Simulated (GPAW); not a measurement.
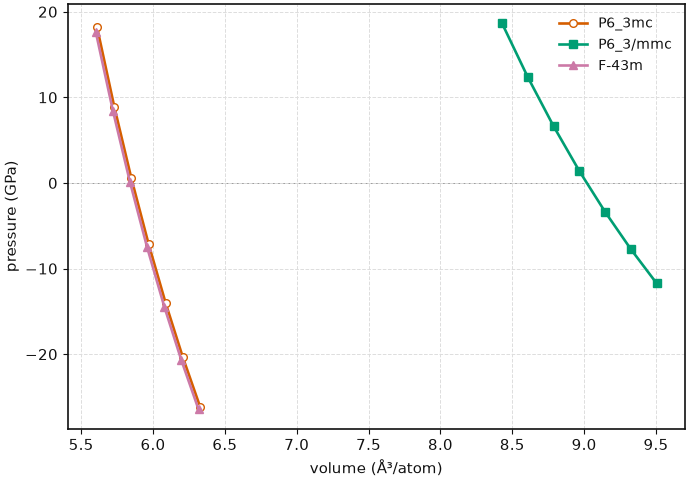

Plotted: pressure against volume, with one curve for each structure, for BN.

Method: PAW DFT in plane waves, on a grid or in atomic orbitals, no spin polarisation; energies at scaled volumes of the given cell, shape and fractions fixed, counted from the fit's minimum, third-order Birch-Murnaghan fit (GPAW 26.7.0). Level: PBEsol.

- occupations: Fermi–Dirac
- smearing width: 0.05 eV
- potentials: PAW data sets made by gpaw setup for the functional
- wave cutoff: 800 eV

Settings that differ: P6_3mc: k mesh 12×12×6; P6_3/mmc: k mesh 12×12×4; F-43m: k mesh 13×13×13.

**For P6_3mc: what does the pressure do across the range?**

It falls from 18.16 GPa at volume 5.6110 Å³/atom to −26.13 GPa at 6.3273 Å³/atom, and changes sign near 5.86 Å³/atom.

**For P6_3/mmc: how does the pressure vary with volume?**

It falls from 18.65 GPa at volume 8.4286 Å³/atom to −11.73 GPa at 9.5046 Å³/atom, and changes sign near 9.02 Å³/atom.

**For F-43m: how does the pressure vary with volume?**

It falls from 17.65 GPa at volume 5.6017 Å³/atom to −26.44 GPa at 6.3168 Å³/atom, and changes sign near 5.84 Å³/atom.

Limits of the calculation: the atomic fractions, and in a volume scan the shape, are frozen while scaling, which makes layered, chain and framework solids too stiff.

Timing: 3 timed runs behind this (PBEsol equation of state; inputs of 2 to 4 atoms) took 58 s to 5.4 min of wall time each, on one thread of various Arm Neoverse and Intel Xeon processors. The hosts were shared, so the times are rough.
